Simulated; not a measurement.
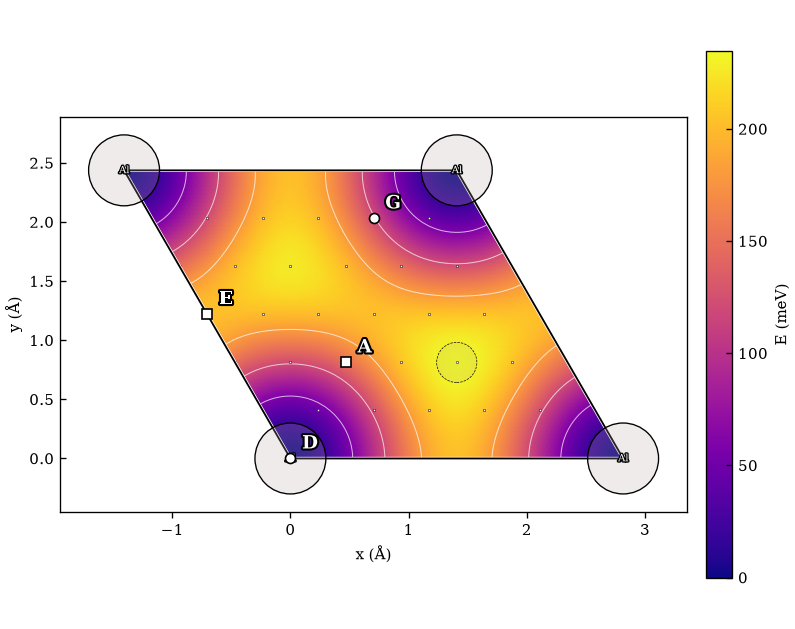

H on an Al(001) slab cut from the P6_3/mmc phase, its upper half relaxed before the scan (36 atoms of substrate and one adsorbate in a 2 × 2 cell). H is moved over the surface cell at a fixed height above a rigid substrate; the origin of the map has the adsorbate above Al33; the height is held at 2.50 Å. Places are given modulo a cell vector. The map is drawn in real space over the plane of the surface. The scan uses a 6 × 6 grid; 10 points were computed and 26 follow by symmetry. Places are given in fractions of the 1 × 1 surface cell. All energies are given in meV relative to the lowest grid point. The runs have no spin polarisation, so an open-shell adsorbate far from the surface lies too high. At a fixed height the lowest place need not be the adsorption site. Level of theory: DFT PBE+D3(BJ), scalar-relativistic, plane waves, PAW. Settings: cutoff 420 eV, k-mesh 6×6×1, gaussian smearing 0.1 eV, no spin polarisation.

The picture shows a smooth colour map with a few white contour lines, dots at the grid points, labelled circles for the atoms of the top layer and small ones for the second layer, the outline of one cell of the plane, lettered points. Between grid points the surface is interpolated.

Q: Is A the lowest point of the computed grid?

A: No. A lies 150 meV above the lowest grid point, which is at the top site over a surface Al atom, (0/6, 0/6) of the cell vectors.

Q: What kind of point is each of A, D, E, G: minimum, saddle, maximum or slope?

A: A: on a slope; D: minimum; E: saddle point; G: on a slope. (In these two coordinates alone; a stationary point may lie a little off the grid point.)

PAW datasets: the set soft_1.

The run behind this (37 atoms in its input) took 11 min (wall time) on 2 threads of Intel Xeon Platinum 8259CL (Skylake/Cascade Lake). Command: `dft run input.yaml --threads 2 --pin off --max-ram 6144MiB --backend cpu --events-out ev --progress --plain --runs-dir out`. The host was shared, so the time is rough. The program was a development build.
